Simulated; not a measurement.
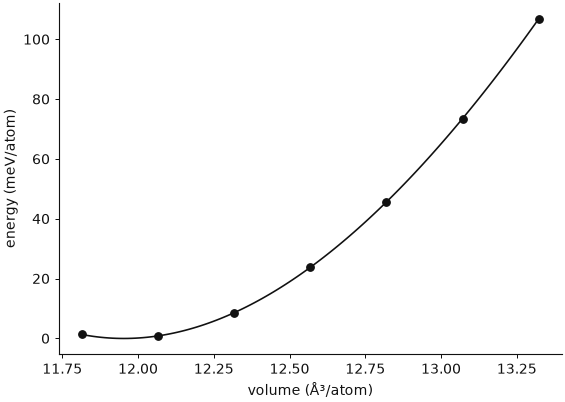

The picture above shows the energy against volume for HfC, space group Fm-3m (No. 225).

Structure:
```
CELL_PARAMETERS angstrom
0.00000 2.32500 2.32500
2.32500 0.00000 2.32500
2.32500 2.32500 0.00000
ATOMIC_POSITIONS crystal
Hf 0.50000 0.50000 0.50000
C 0.00000 0.00000 0.00000
```

Calculation: plane-wave DFT, no spin polarisation; energies at scaled volumes of the given cell, shape and fractions fixed, counted from the fit's minimum, third-order Birch-Murnaghan fit. Level: LDA.

| setting | value |
| --- | --- |
| k mesh | 10×10×10 |
| occupations | Fermi–Dirac |
| smearing width | 0.05 eV |
| potentials | built-in PAW |
| wave cutoff | 420 eV |
| density cutoff | 1680 eV |

This calculation gives: equilibrium volume 11.95 Å³/atom and bulk modulus 261 GPa.

Now the level changes from LDA to r2SCAN. The second calculation uses wave cutoff 500.0 eV. What happens?

The equilibrium volume rises from 11.95 to 12.50 Å³/atom (+4.6 %) and the bulk modulus falls from 261 to 245 GPa (−6.1 %).

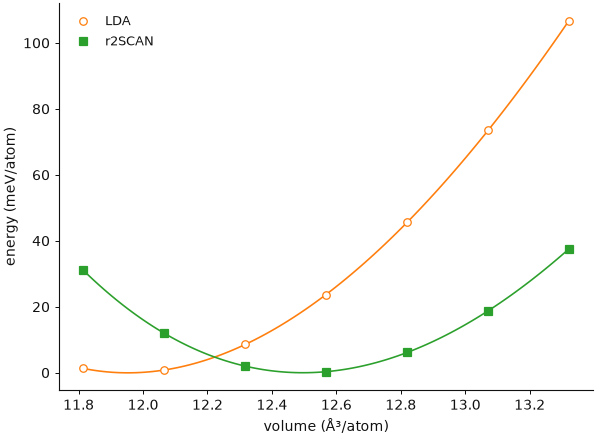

The two results together.

V0 and the bulk modulus come from third-order Birch–Murnaghan fits.

Wall-clock times with 2 atoms in the input: LDA single point (7 runs), 0.92 to 1.4 s each; r2SCAN single point (7 runs), 1.9 to 2.4 s each; LDA equation of state, 7.3 s; r2SCAN equation of state, 15 s. They ran on 2 threads of Arm Neoverse V1. The times give a sense of scale, and aren't a controlled comparison. The hosts were shared, so the times are rough. The program was a development build.
